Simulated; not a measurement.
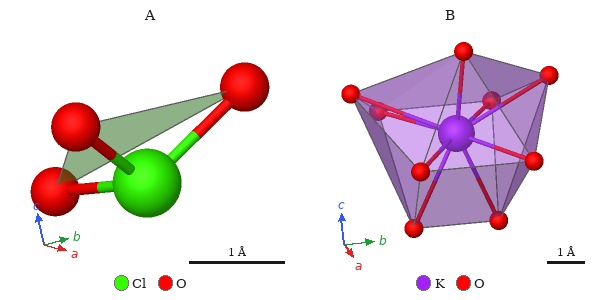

Coordination polyhedra in KClO3 (P2_1/m). The shape measure S (0 to 100) is the computed least-squares distance from an ideal polyhedron; S = 0 means ideal. Origin: a calculation's input based on an entry of the Crystallography Open Database (the cell may be rescaled by a few per cent).

Name each polyhedron.

Answer. A. ClO3: an essentially ideal trigonal pyramid (coordination number 3, S = 0.08; next best trigonal plane, S = 4.1); mean bond 1.49 Å.
B. KO9: a strongly distorted capped cube (coordination number 9, S = 5.53; next best tricapped trigonal prism, S = 10.7); mean bond 2.91 Å.
